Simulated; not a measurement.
Consider MgO (slab).

```yaml
crystal:
  lattice:
    - [5.95062, 0.00000, 0.00000]
    - [0.00000, 5.95062, 0.00000]
    - [0.00000, 0.00000, 24.51818]
  atoms:
    - { symbol: Mg, position: [0.25000, 0.25000, 0.32629] }
    - { symbol: Mg, position: [0.25000, 0.75000, 0.32629] }
    - { symbol: Mg, position: [0.75000, 0.25000, 0.32629] }
    - { symbol: Mg, position: [0.75000, 0.75000, 0.32629] }
    - { symbol: O, position: [0.50000, 0.50000, 0.32629] }
    - { symbol: O, position: [0.50000, 0.00000, 0.32629] }
    - { symbol: O, position: [0.00000, 0.50000, 0.32629] }
    - { symbol: O, position: [0.00000, 0.00000, 0.32629] }
    - { symbol: Mg, position: [0.50000, 0.50000, 0.41210] }
    - { symbol: Mg, position: [0.50000, 0.00000, 0.41210] }
    - { symbol: Mg, position: [0.00000, 0.50000, 0.41210] }
    - { symbol: Mg, position: [0.00000, 0.00000, 0.41210] }
    - { symbol: O, position: [0.75000, 0.75000, 0.41210] }
    - { symbol: O, position: [0.75000, 0.25000, 0.41210] }
    - { symbol: O, position: [0.25000, 0.75000, 0.41210] }
    - { symbol: O, position: [0.25000, 0.25000, 0.41210] }
    - { symbol: Mg, position: [0.74905, 0.75008, 0.49714] }
    - { symbol: Mg, position: [0.74979, 0.25000, 0.49868] }
    - { symbol: Mg, position: [0.25066, 0.75003, 0.49865] }
    - { symbol: Mg, position: [0.25054, 0.25005, 0.49790] }
    - { symbol: O, position: [0.99907, 0.99893, 0.49811] }
    - { symbol: O, position: [0.99898, 0.50121, 0.49808] }
    - { symbol: O, position: [0.50097, 0.99927, 0.49842] }
    - { symbol: O, position: [0.50097, 0.50078, 0.49842] }
    - { symbol: Mg, position: [0.00651, 0.00528, 0.58412] }
    - { symbol: Mg, position: [0.00644, 0.49488, 0.58395] }
    - { symbol: Mg, position: [0.49389, 0.00711, 0.58555] }
    - { symbol: Mg, position: [0.49412, 0.49321, 0.58570] }
    - { symbol: O, position: [0.24961, 0.25014, 0.58501] }
    - { symbol: O, position: [0.24825, 0.74997, 0.58362] }
    - { symbol: O, position: [0.75291, 0.25021, 0.58373] }
    - { symbol: O, position: [0.75250, 0.75003, 0.58571] }
```

Not relaxed (largest force component 1.3 eV/Å).

Level of theory: DFT PBE+D3(BJ), scalar-relativistic, plane waves, PAW.

> Predict the valence pseudo-density between the atoms.

Mg–O (2.10 Å): ρ is about 0.34 e/Å³ halfway.
Mg–O (2.12 Å): the density is about 0.32 e/Å³ at the midpoint.

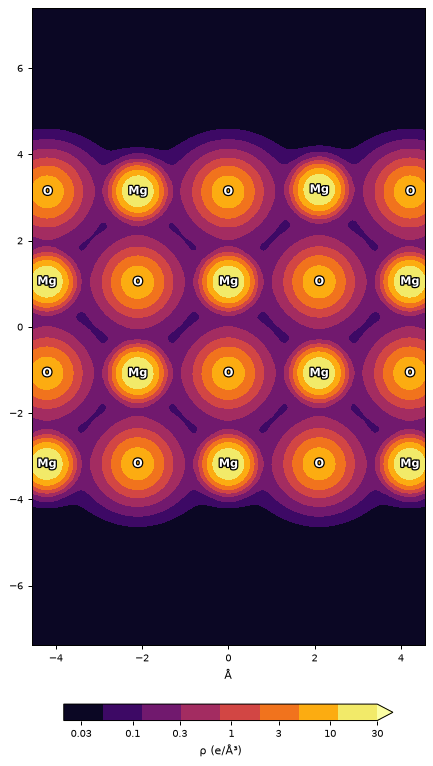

Computed valence pseudo-density on the (110) plane of the calculation cell, a cut from vacuum to vacuum. 

The density is the valence pseudo-density of a PAW calculation; it isn't the true density close to the nuclei.

Run time: the PBE+D3(BJ) single point behind this (32 atoms in its input) needed 30 s of wall time on 4 threads of Arm Neoverse V1, with a peak memory of 2.6 GiB. Launch command: `dft run input.yaml --threads 4 --pin off --max-ram 10240MiB --backend cpu --events-out ev --progress --plain --runs-dir out`. The host was shared with other jobs. The program was a development build.
